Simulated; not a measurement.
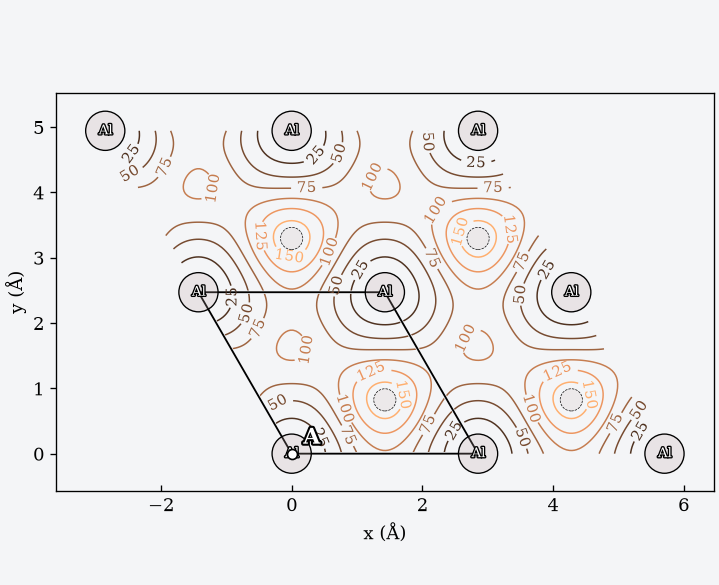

Cl on an Al(001) slab cut from the P6_3/mmc phase, its upper half relaxed before the scan (36 atoms of substrate and one adsorbate in a 2 × 2 cell). Cl is moved over the surface cell; relaxed at each place: the height of the adsorbate's atoms; substrate rigid; the origin of the map has the adsorbate above Al33. Places are given modulo a cell vector. The map is drawn in real space over the plane of the surface. Grid: 6 × 6 points; 10 points were computed and 26 follow by symmetry. Places are given in fractions of the 1 × 1 surface cell. All energies are given in meV relative to the lowest grid point. These are results of DFT PBE, scalar-relativistic, plane waves, PAW, not measurements. Settings: cutoff 420 eV, k-mesh 6×6×1, gaussian smearing 0.1 eV, no spin polarisation.

Drawn: contour lines labelled in meV, labelled circles for the atoms of the top layer and small ones for the second layer, the outline of one cell of the 2 × 2 shown, the point A. Between grid points the surface is interpolated.

Q: What is the easiest way out of the well at A, and how high is the barrier?

A: The easiest path leads from the well at the top site over a surface Al atom, (0/6, 0/6) of the cell vectors to its copy one period on. Its highest point lies about 91 meV above the bottom of the first well on the interpolated surface, at about (0.09, 0.54) of the cell vectors. This is the barrier on the constrained surface; relaxing the other coordinates would change it.

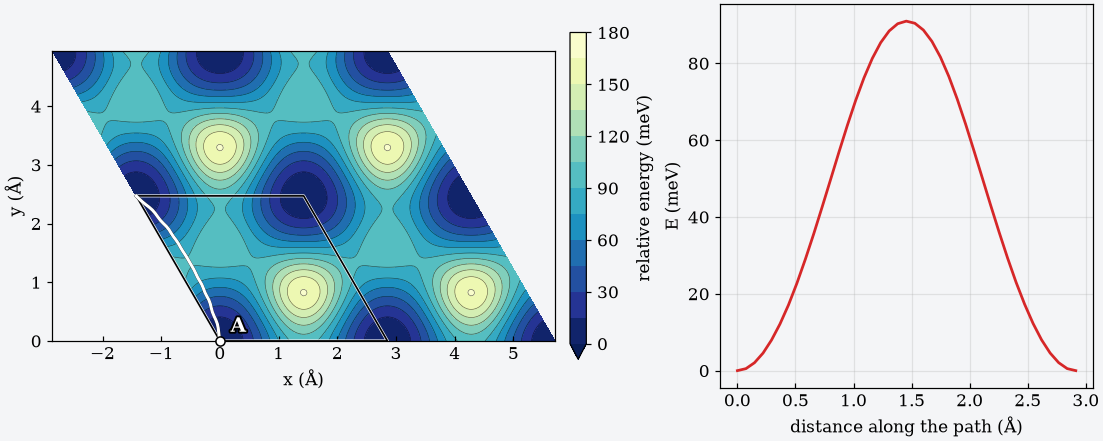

The picture shows filled contours, a line along the lowest path, the outline of one cell of the 2 × 2 shown, the energy along the path at the right. Between grid points the surface is interpolated.

PAW datasets: the set soft_1.

The run behind this (37 atoms in its input) needed 6.9 min on 4 threads of AMD EPYC 9R45 (Zen 5). Launch command: `dft run input.yaml --threads 4 --pin off --max-ram 12288MiB --backend cpu --events-out ev --progress --plain --runs-dir out`. The host was shared, and the program was a development build.
